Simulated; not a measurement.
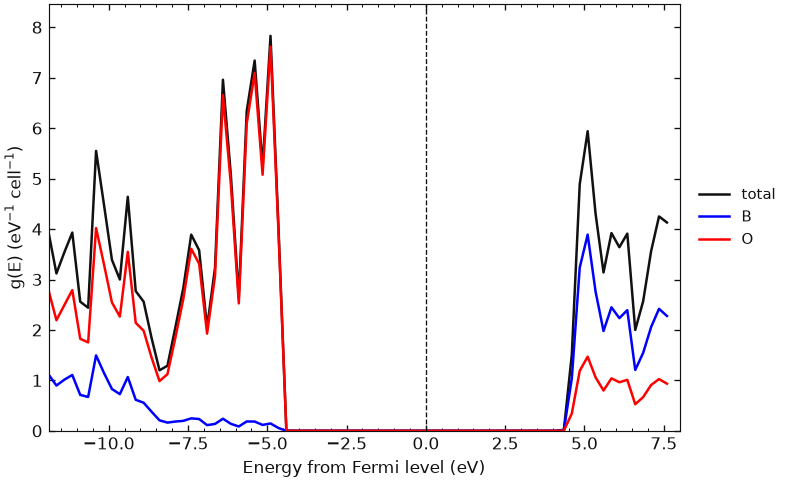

Density of states of B2O3, space group Cmc2_1 (No. 36), 10 atoms in the cell, a database entry, rescaled. Computed with an electronic-structure code: DFT with PBE, PAW plane waves, no spin polarisation, 7×7×6 k mesh, 420 eV cutoff. Energies are counted from the Fermi level. The partial curves are projected on Löwdin-orthogonalised atomic shells.

There is a gap; over the k points computed it is 8.93 eV. By projected weight, the top eV of the valence band is O almost alone; the bottom eV of the conduction band is B (75 %) and O (25 %).

The atoms aren't at rest in this cell (largest force 0.6 eV/Å), so the relaxed material can differ. The cell is at 15 GPa in this functional.

Cost: the run behind this (10 atoms in its input) needed 2.1 min (wall time) on one thread (processor not recorded). The program was a development build.
